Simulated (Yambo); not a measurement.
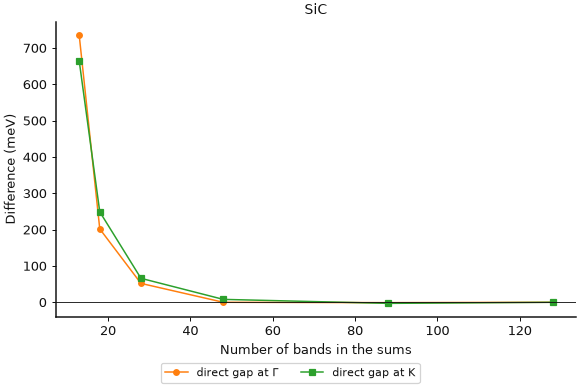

G0W0 gaps of wurtzite SiC, space group P6_3mc, 4 atoms in the cell, cell stretched (a = 3.116 Å, c = 5.114 Å (hexagonal axes)) as the number of bands in the sums is raised, all else fixed. The plot shows differences from the last run. The smallest gap over the k points of the last run is less than these: 2.97 eV. Method: PBEsol, PseudoDojo 0.4.1 SR PBEsol standard, no spin polarisation, no spin-orbit coupling, 3×3×4 k mesh, 1116 eV cutoff, fixed occupations (Yambo); in the last run, G0W0 with frequency dependence of W plasmon pole, bands in the response 128, bands in the self-energy 128, cutoff of the response matrix 8 Ry and cutoff of exchange and Vxc 82 Ry.

How well are these gaps converged with the number of bands in the sums?

Answer. The direct gap at Γ starts +736 meV from the last run and stays within 10 meV of it from 48 on. The direct gap at K starts +665 meV from the last run and stays within 10 meV of it from 48 on. This holds at the response cutoff of these runs; a larger one needs more bands.

| number of bands in the sums | direct gap at Γ (eV) | direct gap at K (eV) |
| --- | --- | --- |
| 13 | 5.818 | 7.931 |
| 18 | 5.284 | 7.515 |
| 28 | 5.134 | 7.332 |
| 48 | 5.082 | 7.274 |
| 88 | 5.081 | 7.263 |
| 128 | 5.082 | 7.266 |

The k mesh is coarse (spacing up to 0.78 Å⁻¹), so the values aren't converged. A terminator stands in for the bands beyond the sum, which speeds this convergence. The settings that aren't varied aren't converged either.

Run times: 6 timed runs behind this (inputs of 4 atoms) took 11 to 86 s of wall time each (median 24 s), on one thread of Arm Neoverse V1. The hosts were shared, so the times are rough. The ground-state runs before Yambo's aren't counted.
